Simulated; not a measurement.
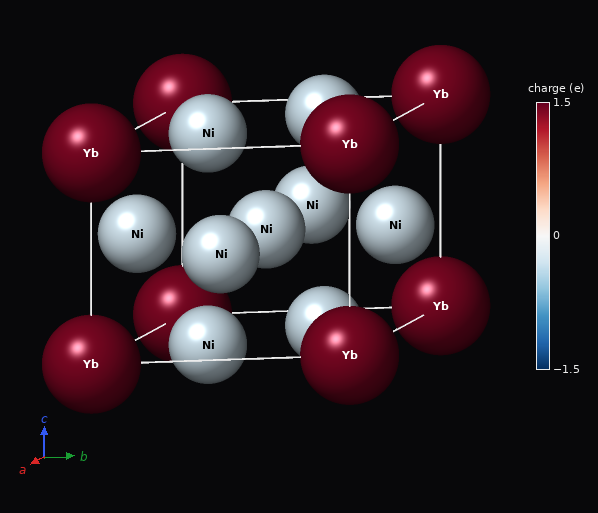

Spheres-only representation of a periodic structure, projected slightly off an axis. One simulation cell is outlined, and atoms on its boundary appear in each equivalent place. The atoms of this YbNi$_{5}$ cell are coloured by their Bader charge.

Level of theory and settings: DFT, PAW plane waves, PBE, a kinetic-energy cutoff of 420 eV, a 6×6×6 k-point mesh, Fermi-Dirac smearing of 0.1 eV, collinear spins. The state is ferromagnetic.

Who donates electrons here and who accepts them?

Most positive: Yb; most negative: Ni. Charges: about Yb +1.4 e; Ni -0.3 e.

Note that this is a structure as deposited in the Crystallography Open Database, scaled to 99.4 % of the listed volume, and that it hasn't been relaxed. An electronic-structure calculation with the program was run on it.

Time and hardware: the run behind this (6 atoms in its input) took 2.6 min on one thread (processor not recorded). The program was a development build.
